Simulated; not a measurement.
**Zr₂Al: density, localisation and related maps**

The calculation's input:

```
crystal:
  lattice:
    - [4.899776779, 0.0, 0.0]
    - [-2.4498883895, 4.2433311635, 0.0]
    - [0.0, 0.0, 5.93565595]
  atoms:
    - { symbol: Zr, position: [0.673467, 0.329434, 0.258595] }
    - { symbol: Zr, position: [0.331679, 0.669374, 0.757228] }
    - { symbol: Zr, position: [0.011887, -0.003999, 0.502973] }
    - { symbol: Zr, position: [-0.003965, -0.011076, -0.001752] }
    - { symbol: Al, position: [0.656946, 0.339369, 0.759093] }
    - { symbol: Al, position: [0.332366, 0.655706, 0.251592] }
hamiltonian:
  xc: pbe
  pseudopotentials: { kind: paw }
kpoints:
  mp_grid: { grid: [6, 6, 5] }
scf:
  occupations: { method: fermi_dirac, width: 0.05 }
output:
  forces: true
  stress: true
  eigenvalues: true
  write_density: true
  write_potential: true
  elf: true
  volumetric_format: npy
```

Command:

```sh
dft run input.yaml --threads 2 --pin off --max-ram 5120MiB --backend cpu --events-out ev --progress --plain --runs-dir out
```

Below, planes, directions and counts refer to the conventional cell (a = 4.90 Å, b = 4.90 Å, c = 5.94 Å, α = 90.00°, β = 90.00°, γ = 120.00°).

Space group P1; a structure from a database of computed crystals, not necessarily the ambient phase; changed on purpose from its base cell (atoms moved at random by about 0.05 A); not relaxed (largest force 0.5 eV/Å).

All numbers below come from Kohn-Sham DFT of a periodic cell, PBE, built-in PAW.

The density is the valence pseudo-density of a PAW calculation; it isn't the true density close to the nuclei.

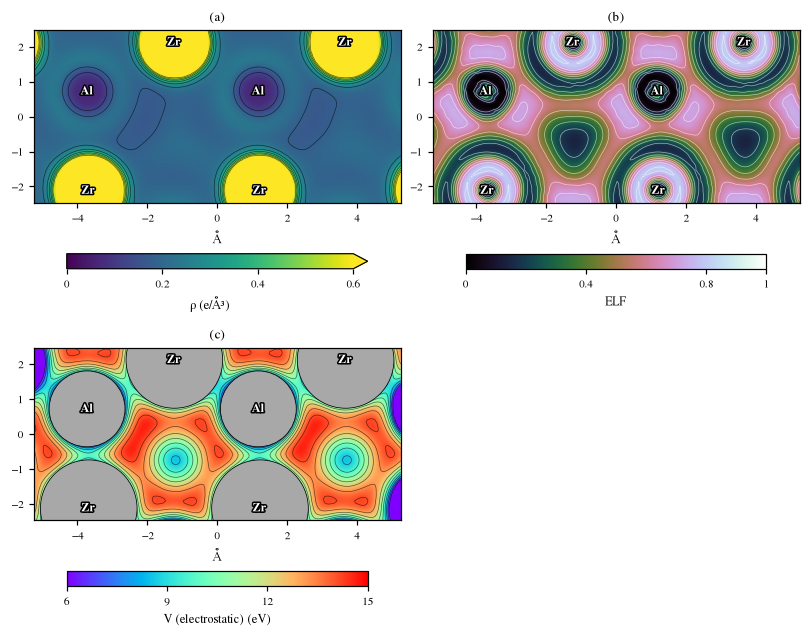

Figure 1. (a) valence charge density (pseudo); (b) ELF; (c) electrostatic potential (local pseudopotential plus Hartree) felt by an electron on the (001) plane of the conventional cell. Grey discs cover the atomic cores in the potential map.

**What do the fields say about this system?**

- The plane passes through Zr and Al nuclei.
- Zr–Al (2.78 Å): the density is about 0.24 e/Å³ at the midpoint; the ELF peaks at about 0.55 in the valence shell of Al, 1.0 Å from its nucleus, and is about 0.25 at the midpoint; no localised pair shows between them.
- Zr–Al (2.84 Å): the density is about 0.22 e/Å³ at the midpoint; the ELF peaks at about 0.55 in the valence shell of Al, 1.0 Å from its nucleus, and is about 0.25 at the midpoint (no shared electron pair shows on this line).
- Between the atoms the lowest density in this plane is 0.17 e/Å³.
- The features right at Zr lie inside the PAW spheres, where the map follows smoothed inner orbitals and isn't to be read closely.
- Outside the cores the potential energy rises away from the atoms and is highest about 1.7 Å from the nearest atoms; its zero is arbitrary.

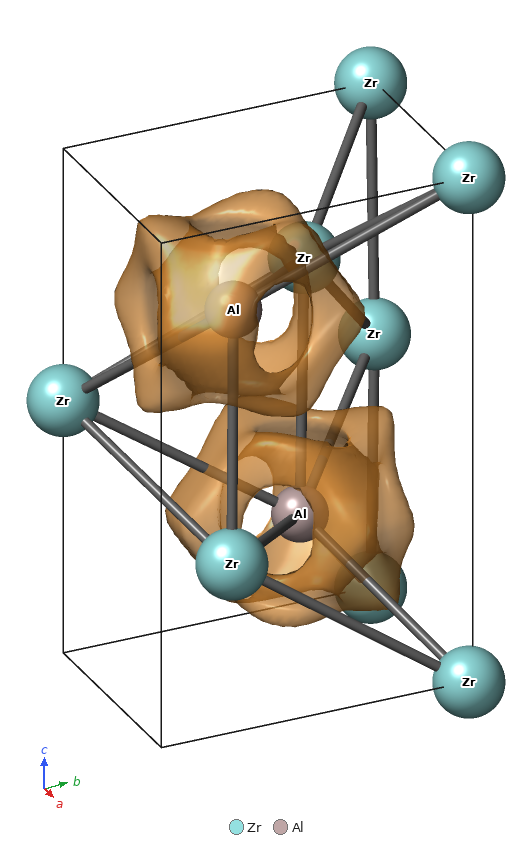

Figure 2. Isosurface of the electron localisation function at 0.65 (orange), seen slightly off an axis. Only the valence region is drawn (cores and ρ < 0.01 e/Å³ removed). Sticks mark near contacts.

**What do the ELF domains correspond to?**

At this value the surface marks out two regions wrapped around Al (the valence shell of each), counted in one cell of 6 atoms. Regions shared between cells count once. Along the contacts the grid gives the following. Zr–Zr (2.94 Å): the ELF is about 0.15 at the midpoint; no localised pair shows between them.

**Metal or insulator at this level of theory?**

It has no gap at the Fermi level at this level of theory.

Timing: the PBE single point behind this (6 atoms in its input) took 12 s of wall time on 2 threads of Intel Xeon Platinum 8581C (Emerald Rapids), with a peak memory of 0.61 GiB. The host was shared with other jobs. The program was a development build.
